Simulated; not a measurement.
# AgCl: what the fields show

```yaml
crystal:
  lattice:
    - [2.77315, 2.77315, 0.00000]
    - [2.77315, -2.77315, 0.00000]
    - [0.00000, 0.00000, -5.54630]
  atoms:
    - { symbol: Ag, position: [0.00000, 0.00000, 0.50676] }
    - { symbol: Ag, position: [0.50000, 0.50000, 0.00676] }
    - { symbol: Cl, position: [0.50000, 0.50000, 0.50000] }
    - { symbol: Cl, position: [0.00000, 0.00000, 0.00000] }
```

Space group I4mm; changed on purpose from its base cell (all Ag atoms moved +0.037 Å, as atom 1 towards its neighbour atom 2 (Cl) at 2.773 A).

The calculation used DFT PBE, scalar-relativistic, plane waves, PAW.

In a PAW calculation such maps are meaningful between the atoms, not at the nuclei.

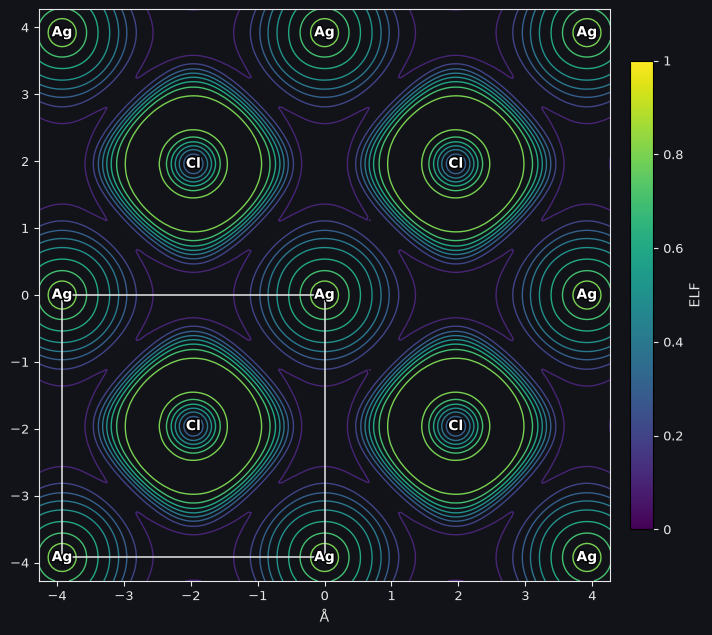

Figure 1. ELF on the (001) plane of the conventional cell.

### What do the fields say about this system?

- The section cuts through Ag and Cl sites.
- The features right at Ag lie inside the PAW spheres, where the map follows smoothed inner orbitals and isn't to be read closely.

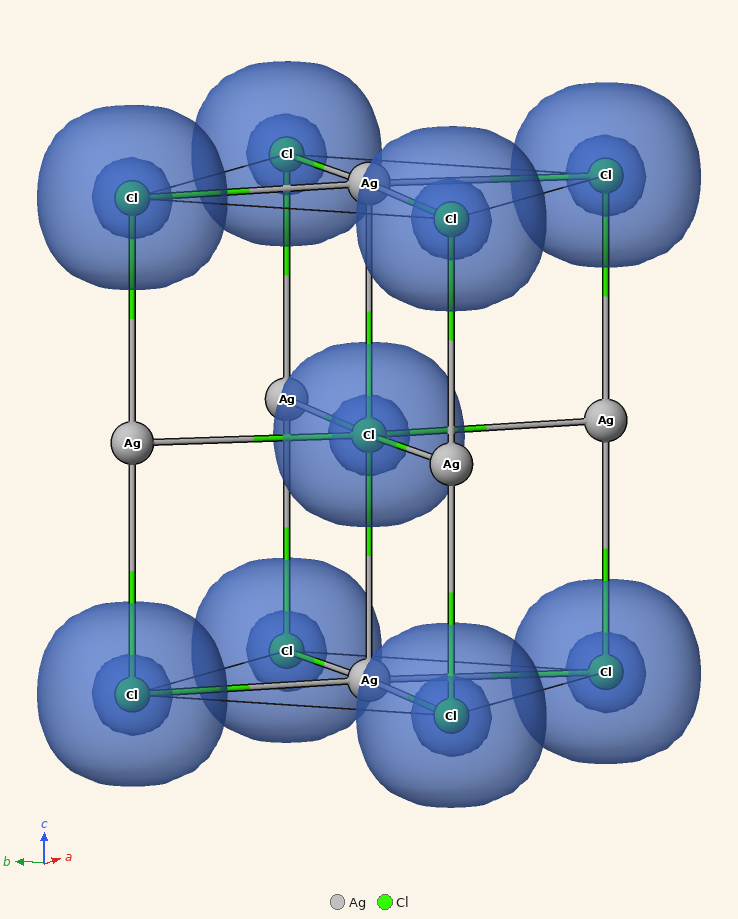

Figure 2. Isosurface of the electron localisation function at 0.75 (blue), seen at an oblique angle. Core shells and regions of very low density are left out. Sticks mark near contacts.

### Describe the localisation domains.

The ELF exceeds this value in two regions wrapped around Cl (the valence shell of each), counted in one cell of 4 atoms. Any copies at cell faces, edges or corners count once. Profiles from the grid: Ag–Cl (2.74 Å): the ELF peaks at about 0.85 in the valence shell of Cl, 0.8 Å from its nucleus, and drops to about 0.10 between the two atoms; no shared electron pair shows on this line. Ag–Cl (2.81 Å): the ELF peaks at about 0.85 in the valence shell of Cl, 0.7 Å from its nucleus, and drops to about 0.10 between the two atoms (no localised pair shows between them).

### Does the calculation give a band gap?

It is gapped, with a Kohn–Sham gap of 0.91 eV on the k-point mesh, an upper bound to the gap of this method.

The PBE single point behind this (2 atoms in its input) took 5.1 s of wall time on one thread of Arm Neoverse V1, with a peak memory of 0.33 GiB. Command: `dft run input.yaml --threads 1 --pin off --max-ram 2560MiB --backend cpu --events-out ev --progress --plain --runs-dir out`. The host was shared, so the time is rough. The program was a development build.
